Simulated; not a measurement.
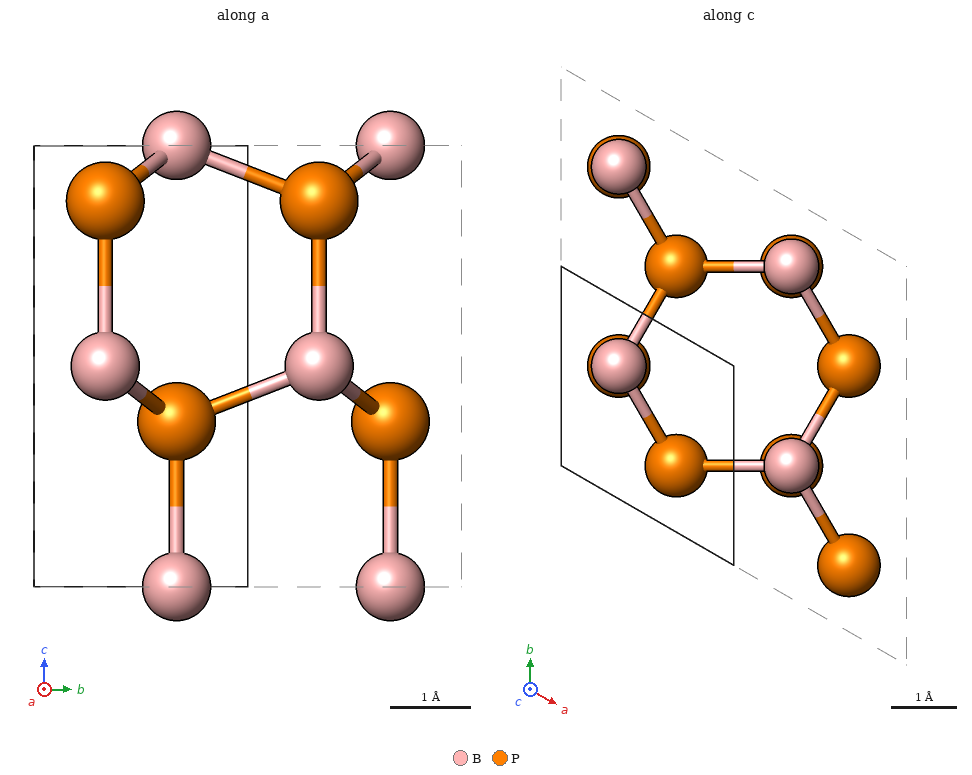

We look at a ball-and-stick model of the crystal along the a axis and along the c axis. The simulation cell (solid box) is repeated to 2×2×1 cells.

Full input:
```yaml
crystal:
  lattice:
    - [3.1086077452, 0.0, 0.0]
    - [-1.5543038726, 2.6921332778, 0.0]
    - [0.0, 0.0, 5.5545772065]
  atoms:
    - { symbol: B, position: [0.6666666667, 0.3333333333, 0.50040734] }
    - { symbol: B, position: [0.3333333333, 0.6666666667, 0.00040734] }
    - { symbol: P, position: [0.6666666667, 0.3333333333, 0.87459266] }
    - { symbol: P, position: [0.3333333333, 0.6666666667, 0.37459266] }
basis:
  ecutwfc: 420
kpoints:
  mp_grid: { grid: [12, 12, 6] }
hamiltonian:
  xc: lda
scf:
  occupations: { method: gaussian, width: 0.05 }
output:
  forces: true
  stress: true
  eigenvalues: true
```
Run as:
```sh
dft run input.yaml --threads 1 --pin off --max-ram 1228MiB --backend cpu --events-out ev --progress --plain --runs-dir out
```

The calculation used DFT LDA, scalar-relativistic, plane waves, PAW, with an energy cutoff of 420 eV, Brillouin-zone sampling on a 12×12×6 mesh, Gaussian smearing of 0.05 eV, no spin polarisation.

Question: Is it conducting or gapped at this level?

Answer: A semiconductor at this level, with a gap of 0.83 eV on the k-mesh (the true edges may lie between mesh points, so the gap can be somewhat smaller).

Question: State the hydrostatic pressure.

Answer: The computed pressure is -3.2 GPa (stretched: it would shrink). The stress isn't hydrostatic: its largest component is 23.8 GPa in size.

It goes back to a structure listed in the Materials Project. The cell was then strained or its atoms displaced on purpose. It was the input of a calculation with the program.

Timing: the LDA single point behind this (4 atoms in its input) needed 2.9 s of wall time on one thread (processor not recorded). The program was a development build.
